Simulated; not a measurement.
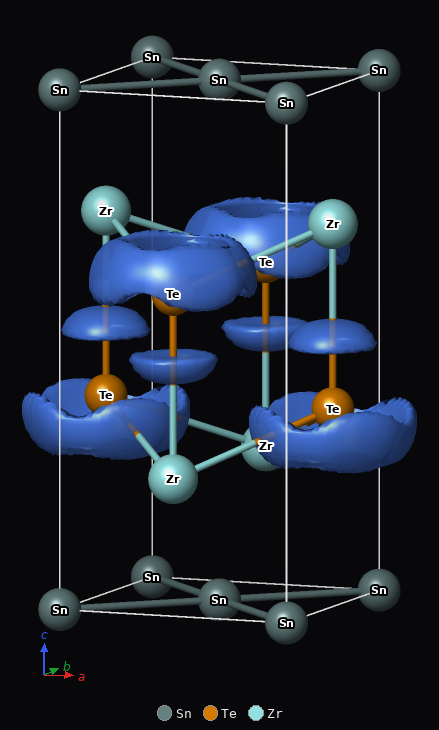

*ZrSnTe. Isosurface of the ELF at 0.65 (blue), seen slightly off an axis. Core shells and regions of very low density are left out. Sticks mark near contacts.*

Space group P4/nmm; a cell that goes back to a database of computed crystals (as listed there, or changed since), not necessarily the ambient phase; started from the ZrSnTe prototype, which need not be the ambient phase.

These are results of DFT PBE, spin-orbit coupling, plane waves, PAW, not measurements.

Core electrons are frozen (PAW), and the valence fields are smoothed inside the atomic spheres.

```cif
data_structure
_symmetry_space_group_name_H-M 'P 1'
_symmetry_Int_Tables_number 1
_cell_length_a 4.1045
_cell_length_b 4.1045
_cell_length_c 8.7993
_cell_angle_alpha 90.000
_cell_angle_beta 90.000
_cell_angle_gamma 90.000
_cell_volume 148.24
loop_
_atom_site_label
_atom_site_type_symbol
_atom_site_fract_x
_atom_site_fract_y
_atom_site_fract_z
_atom_site_occupancy
Sn1 Sn 0.00000 0.00000 0.00000 1
Sn2 Sn 0.50000 0.50000 0.00000 1
Te1 Te 0.50000 0.00000 0.61916 1
Te2 Te 0.00000 0.50000 0.38084 1
Zr1 Zr 0.50000 0.00000 0.26395 1
Zr2 Zr 0.00000 0.50000 0.73605 1
```

What do the ELF domains correspond to?

The surface consists of two lobes of the valence shell of Te pointing towards Zr (polar bonds) and two regions wrapped around Te (the valence shell of each), counted in one cell of 6 atoms. Regions shared between cells count once. Along the contacts the grid gives the following. Sn–Sn (2.90 Å): the ELF is about 0.45 at the midpoint. Zr–Te (3.08 Å): the ELF peaks at about 0.70 in the valence shell of Te, 1.3 Å from its nucleus, and is about 0.50 at the midpoint.

The run behind this (6 atoms in its input, 3 SCF iterations) needed 7.3 min on 4 threads of Arm Neoverse V2, with a peak memory of 3.3 GiB. The command was `dft run input.yaml --threads 4 --pin off --max-ram 7168MiB --backend cpu --events-out ev --progress --plain --runs-dir out`. The host was shared, and the program was a development build.
